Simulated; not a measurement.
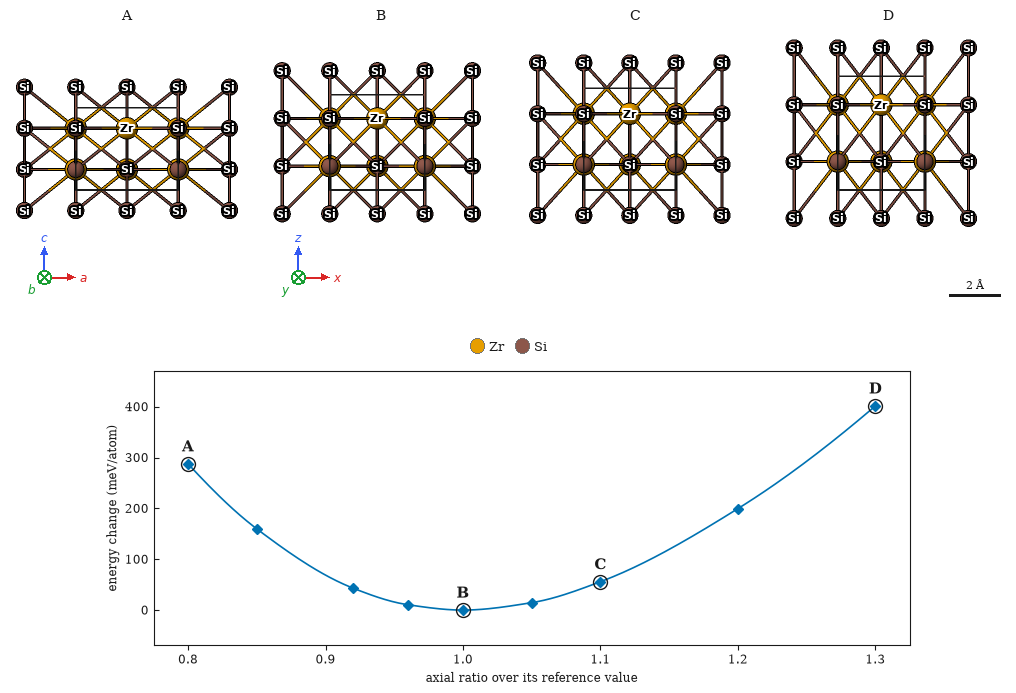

Energy scan for a crystal of ZrSi (Cmcm), in which the ratio of the cell's length along z to its lengths across, counted as 1 for the reference, is changed at fixed volume (a c/a path), with the atoms kept at their fractional coordinates. x, y and z are the Cartesian axes of the input. The lettered frames are marked on the plot. A ball-and-stick model of the conventional cell (2 times the calculation's cell), repeated 1 × 1 × 1 with one cell outlined, seen along the b axis. Lengths and directions refer to the drawn axes.

Method: DFT PBEsol, scalar-relativistic, plane waves, PAW. (plane-wave cutoff 420 eV; k-point mesh 16 × 16 × 14; occupations gaussian; smearing width 0.15 eV; no spin polarisation). Energies (free energies at the smearing named) are counted from the relaxed crystal.

### Describe the profile.

Of the computed points the lowest is at the relative ratio 1.00, 0 meV/atom. The distortion keeps the space group Cmcm. At the relative ratio 1.30 the cell of the drawing goes a 3.730 → 3.418 Å, b 9.881 → 9.054 Å, c 3.742 → 4.457 Å.

Time and hardware: 9 of the runs behind this (PBEsol single point; inputs of 4 atoms) needed 39 to 60 s of wall time each (median 44 s), on one thread of Arm Neoverse V1. Launch command: `dft run input.yaml --threads 1 --pin off --max-ram 2560MiB --backend cpu --events-out ev --progress --plain --runs-dir out`. The hosts were shared, and the program was a development build.
